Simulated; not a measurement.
**A series of single points on C**

System: C (4 atoms in the cell).
Method: DFT r2SCAN, scalar-relativistic, plane waves, PAW, no spin polarisation.

The 5 runs differ only in the geometry, by an even scaling of the cell at fixed fractional positions. The structure derives from an entry of the Crystallography Open Database.

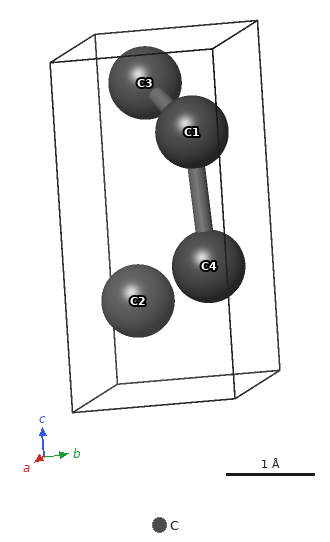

Figure 1. The structure of run 3 (ball-and-stick view of the cell of the calculation, seen slightly off an axis; atoms are numbered from 1 in the order of the input).

## Input of run 3
```yaml
crystal:
  lattice:
    - [0.0, -1.7801161419, -1.7801161419]
    - [-1.7801161419, 0.0, -1.7801161419]
    - [1.7801161419, 1.7801161419, -3.5602322838]
  atoms:
    - { symbol: C, position: [0.7374556964, 0.7661712329, 0.7499999949] }
    - { symbol: C, position: [0.2625443036, 0.2338287671, 0.2500000051] }
    - { symbol: C, position: [0.3624556964, 0.3911712329, 0.8749999949] }
    - { symbol: C, position: [0.8875443036, 0.8588287671, 0.3750000051] }
basis:
  ecutwfc: 520.0
kpoints:
  mp_grid: { grid: [12, 12, 10] }
hamiltonian:
  xc: r2scan
scf:
  occupations: { method: gaussian, width: 0.05 }
output:
  forces: true
  stress: true
  eigenvalues: true
```

Command:
```bash
dft run input.yaml --threads 1 --pin off --max-ram 2048MiB --backend cpu --events-out ev --progress --plain --runs-dir out
```

Run 2 differs from it as follows:
```diff
-    - [0.0, -1.7801161419, -1.7801161419]
-    - [-1.7801161419, 0.0, -1.7801161419]
-    - [1.7801161419, 1.7801161419, -3.5602322838]
+    - [0.0, -1.7578646901, -1.7578646901]
+    - [-1.7578646901, 0.0, -1.7578646901]
+    - [1.7578646901, 1.7578646901, -3.5157293803]
```

## Results, with one run withheld

| run | volume per atom (Å³) | free energy per atom, from the lowest run given (meV) | pressure (GPa) | gap on the mesh (eV) |
| --- | --- | --- | --- | --- |
| 1 | 5.228 | 47.58 | 39.23 | 4.57 |
| 2 | 5.432 | ? | ? | ? |
| 3 | 5.641 | 0.00 | −0.04 | 4.38 |
| 4 | 5.855 | 10.84 | −15.72 | 4.29 |
| 5 | 6.075 | 41.85 | −29.14 | 4.21 |

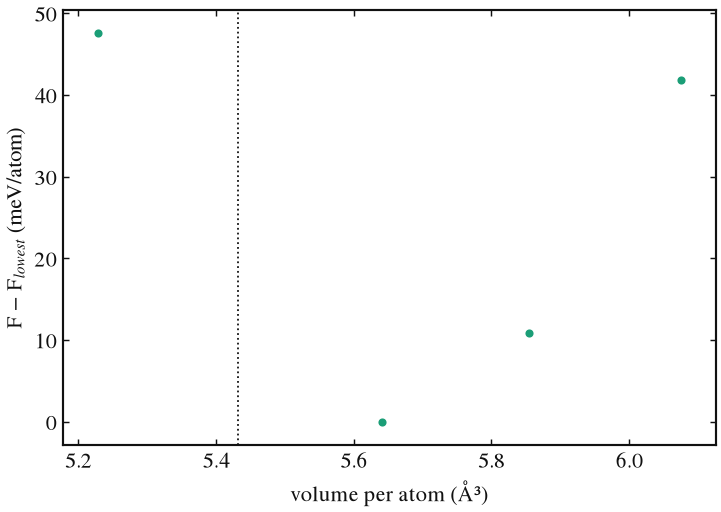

Figure 2. Free energy per atom of the runs given; the dotted line marks run 2.

Estimate the energy of run 2 from the others.

A quadratic polynomial in V^(−2/3) (the Birch–Murnaghan form), fitted to the 4 runs given, misses them by at most 0.06 meV per atom. With x = V^(−2/3) − 0.31393 Å⁻², it reads F = 0.48757 − 617.87 x + 1.7883e+05 x² (meV per atom). At run 2 it gives 11.27 meV per atom, and the run itself gives 11.47. The slope of the fit gives a pressure −dF/dV of 18.11 GPa there, and the run prints 18.16 GPa. The two needn't agree exactly: the fit is approximate, and the printed stress carries an error of its own. The fit has its minimum at 5.639 Å³ per atom, where V d²F/dV² gives 450 GPa. Cell shape and fractional positions are held, so this is the stiffness under even scaling; the relaxed bulk modulus wasn't computed. The gap on the mesh goes, without turning, from 4.57 eV in run 1 to 4.21 eV in run 5; run 2 has 4.48 eV. These are gaps of this functional on this mesh, which can miss the band edges; they aren't the measured gap.

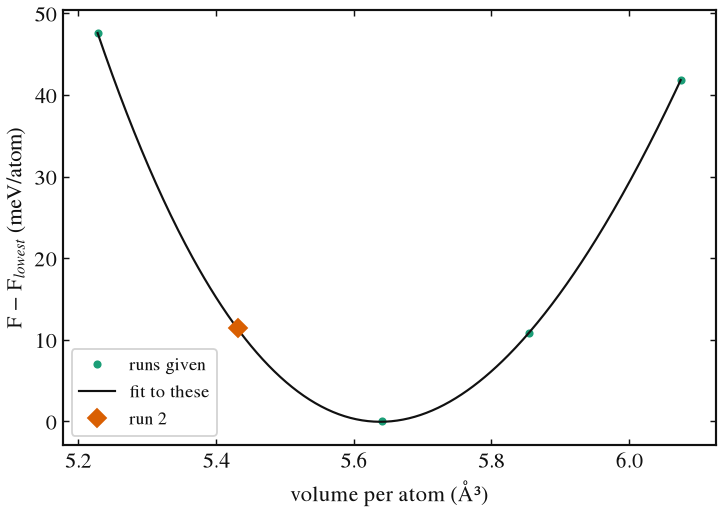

Figure 3. The fit and the withheld run.

## Output, shortened to warnings, some set-up lines, iterations and results (run 2)
```
Basis set: ecut = 520 eV, 555 PW (Γ), exchange–correlation on 80×80×144 points (64 copies of the dense FFT grid, shifted against one another)
Symmetry: 2 space group operations
k-points: 724 of 1440
Initial density: superposition of atomic densities (neutral atoms: chi_scale 0, normalization atom), corrected by the library's trained network
[...]
SCF iter   1: F=—  HF=-1006.020306 eV  |F-HF|=—  |Δ(HF+E_count)|=         —  Δρ=9.14e-3  dr2=5.16e-3  dr2_τ=8.61e-1  ethr=1.77e-3  ⟨swp⟩=5.7  Hψ=52488  notcnv=0
SCF iter   2: F=—  HF=-1006.139734 eV  |F-HF|=—  |Δ(HF+E_count)|=   1.19e-1  Δρ=5.77e-3  dr2=2.01e-3  dr2_τ=1.32e-4  ethr=3.22e-5  ⟨swp⟩=2.0  Hψ=23190  notcnv=0
SCF iter   3: F=—  HF=-1006.139805 eV  |F-HF|=—  |Δ(HF+E_count)|=   7.07e-5  Δρ=1.69e-3  dr2=1.88e-4  dr2_τ=3.19e-5  ethr=1.26e-5  ⟨swp⟩=2.1  Hψ=14261  notcnv=0
SCF iter   4: F=—  HF=-1006.139855 eV  |F-HF|=—  |Δ(HF+E_count)|=   5.05e-5  Δρ=2.83e-4  dr2=5.24e-6  dr2_τ=3.71e-7  ethr=1.17e-6  ⟨swp⟩=2.0  Hψ=13838  notcnv=0
SCF iter   5: F=—  HF=-1006.139858 eV  |F-HF|=—  |Δ(HF+E_count)|=   3.16e-6  Δρ=7.38e-5  dr2=8.83e-7  dr2_τ=7.14e-8  ethr=3.28e-8  ⟨swp⟩=2.7  Hψ=14444  notcnv=0
SCF iter   6: F=-1006.139858 eV  HF=-1006.139858 eV  |F-HF|=2.85e-8  |Δ(HF+E_count)|=   5.83e-8  Δρ=2.96e-5  dr2=5.77e-8  dr2_τ=8.46e-9  ethr=6.25e-10  ⟨swp⟩=3.3  Hψ=35970  …
SCF 1 converged in 6 iterations: F = -1006.139858 eV  dr2 = 5.77e-8
SCF converged after 6 iterations
Free energy (F): -1006.139858 eV
Harris-Foulkes:  -1006.139858 eV  (|F-HF|=2.85e-8)
Internal energy: -1006.139858 eV  (E = F + TS)
E sigma→0 (E₀):  -1006.139858 eV
Fermi energy:    16.344114 eV
--- Per-component energies (eV) ---
  E_band       = 68.868214
  E_kinetic    = 374.418099
  E_local      = -235.854546  (includes V_loc(G=0)·N_el)
  E_nonlocal   = 106.140386
  E_hartree    = 52.118542
  E_xc         = -193.326140
  E_vxc        = -267.238149  (∫ρ·V_xc dr)
  E_paw        = -403.391004  (= ΣΔE_a)
  E_vpaw       = -26.924657  (= ΣTr[D̂ρ^β])
  E_aug_tail   = 0.000016  (compensation charges beyond the density's cutoff)
  E_vtau       = 14.090511  (kinetic-family band-sum trace: ∫τ·v_τ [+ j·A + Jᵃ·Aᵃ] dr)
  E_ewald      = -706.146116
  E_core_change = -0.099095  (= ΣΔE_core)
  E_smearing   = -0.000000  (= −TS)
  E_closure    = -0.000000  (closes the sum)
  Σ components = -1006.139858   (vs F -1006.139858, Δ=0.00e0)
--- Forces (eV/Å), atoms counted from 1 ---
  atom   1  C      0.39982425    -0.31661298     0.09837867
  atom   2  C     -0.40417011     0.30723548    -0.08207638
  atom   3  C      0.40417011    -0.30723548     0.08207638
  atom   4  C     -0.39982425     0.31661298    -0.09837867
  max |Σ_I F_I| component: 0.00e0 eV/Å
--- Stress (GPa, compression-positive) ---
       17.874663       0.146879      -0.025453
        0.146879      18.130649       0.062582
       -0.025453       0.062582      18.485232
  P = ⅓ Tr σ = 18.1635 GPa (181.635 kbar)
```

Cost: 4 timed runs behind this (r2SCAN single point; inputs of 4 atoms) needed 19 to 24 s of wall time each, on one thread of Arm Neoverse V2. The hosts were shared, and the program was a development build.
